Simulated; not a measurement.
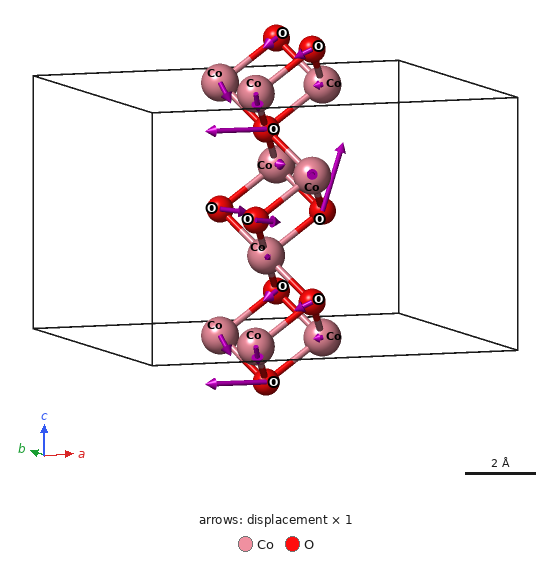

A relaxation of a wire of composition CoO. The starting structure is drawn; purple arrows show the displacements (the part carried along by the change of the cell is left out), at their true length.

A ball-and-stick model of the cell of the calculation, with the vacuum cut short, seen slightly off an axis.

Case: wire along [1 1 1], 12 atoms a period.

These are results of an electronic-structure code, DFT PBE, scalar-relativistic, plane waves, PAW, not measurements.

Input
```yaml
crystal:
  lattice:
    - [11.6, 0.0, 0.0]
    - [0.0, 12.3, 0.0]
    - [0.0, 0.0, 7.3582941728]
  atoms:
    - { symbol: Co, position: [0.6121357696, 0.5, 0.0], spin: 2.74 }
    - { symbol: O, position: [0.4626214101, 0.5, 0.8333333333], spin: 0.35 }
    - { symbol: Co, position: [0.4626214101, 0.5, 0.3333333333], spin: 2.74 }
    - { symbol: O, position: [0.6121357696, 0.5, 0.5], spin: 0.35 }
    - { symbol: Co, position: [0.3878642304, 0.377885731, 0.0], spin: 2.74 }
    - { symbol: Co, position: [0.5373785899, 0.622114269, 0.6666666667], spin: 2.74 }
    - { symbol: O, position: [0.5373785899, 0.377885731, 0.1666666667], spin: 0.35 }
    - { symbol: O, position: [0.3878642304, 0.622114269, 0.5], spin: 0.35 }
    - { symbol: Co, position: [0.3878642304, 0.622114269, 0.0], spin: 2.74 }
    - { symbol: Co, position: [0.5373785899, 0.377885731, 0.6666666667], spin: 2.74 }
    - { symbol: O, position: [0.5373785899, 0.622114269, 0.1666666667], spin: 0.35 }
    - { symbol: O, position: [0.3878642304, 0.377885731, 0.5], spin: 0.35 }
basis:
  ecutwfc: 420
kpoints:
  mp_grid: { grid: [1, 1, 8] }
hamiltonian:
  xc: pbe
scf:
  occupations: { method: gaussian, width: 0.05 }
output:
  forces: true
  stress: true
  eigenvalues: true
  populations: true
  write_density: true
  write_potential: true
  elf: true
  volumetric_format: npy
magnetization:
  spin_polarized: true
relax:
  adjacent_minimum: "off"
  f_tol: 0.02
  max_steps: 45
  cell: { fix: [a, b, alpha, beta, gamma], stress_tol: 0.03 }
```

Command:
```bash
dft run input.yaml --threads 4 --pin off --max-ram 11264MiB --backend cpu --events-out ev --progress --plain --runs-dir out
```

Question: What happened in the run?

Answer: Over 29 accepted moves (33 points after the start) the energy falls by 10.533 eV per cell of the calculation. The largest force component goes from 2.7 to 0.018 eV/Å. The line search rejected the trial steps at points 13, 19, 27 of the run, counted from 0. At 1 point the geometry stayed and the basis and grid were re-selected for the new cell (energy shift of 11.5 meV per cell of the calculation at most each time). O4 moves most relative to the centre of the atoms: 2.08 Å. By element the largest moves are O 2.08 Å, Co 0.71 Å. Along the periodic axis the drawn cell goes c 7.358 → 7.187 Å (−2.3 %). Among the contacts that change: Co3–O4 2.124 → 3.999 Å, Co1–O4 3.679 → 1.840 Å, Co1–O2 2.124 → 3.519 Å, O2–Co10 2.124 → 3.315 Å. New bonds form, among them: Co1–O4 (3.68 → 1.84 Å). Bonds break, among them: Co1–O2 (2.12 → 3.52 Å), Co3–O4 (2.12 → 4.00 Å), O2–Co10 (2.12 → 3.31 Å), O2–Co6 (2.12 → 3.31 Å). Among the angles between lasting bonds that change: O4–Co10–O12 90.0° → 143.7°, O2–Co5–O7 90.0° → 135.8°, Co3–O11–Co9 90.0° → 116.9°. The run took 22 min on 4 threads of Intel(R) Xeon(R) Platinum 8488C (Sapphire Rapids), on a shared host, peak memory 3.4 GiB.
